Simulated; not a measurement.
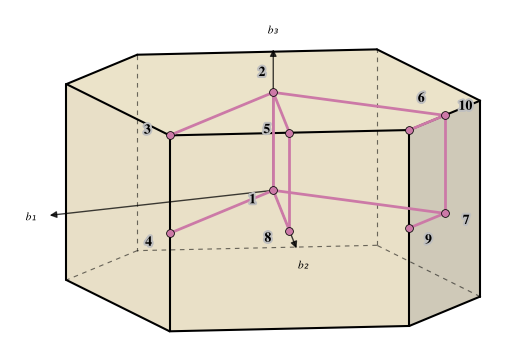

For CdAg, the input geometry of an electronic-structure calculation (not necessarily at equilibrium): the first Brillouin zone of a base-centred orthorhombic lattice (oC; extended symbol oC1) is drawn with its special points numbered. All values are computed from the atomic coordinates in the standard setting (tolerance 0.002 Å).

a = 3.361 Å, b = 4.799 Å, c = 4.693 Å, α = 90.00°, β = 90.00°, γ = 90.00°.

Labels and path follow the convention of Hinuma et al. (2017), as computed by seekpath; the arrows show the directions of the reciprocal primitive vectors b₁, b₂, b₃, in which coordinates are given.

**Which special point is each number?**

| no. | label | coordinates |
| --- | --- | --- |
| 1 | Γ | (0, 0, 0) |
| 2 | Z | (0, 0, 1/2) |
| 3 | A₀ | (0.373, 0.373, 1/2) |
| 4 | Σ₀ | (0.373, 0.373, 0) |
| 5 | R | (0, 1/2, 1/2) |
| 6 | E₀ | (−0.373, 0.627, 1/2) |
| 7 | Y | (−1/2, 1/2, 0) |
| 8 | S | (0, 1/2, 0) |
| 9 | C₀ | (−0.373, 0.627, 0) |
| 10 | T | (−1/2, 1/2, 1/2) |

Run time: the PBEsol single point behind this (2 atoms in its input) took 6.8 s of wall time on one thread (processor not recorded). The program was a development build.
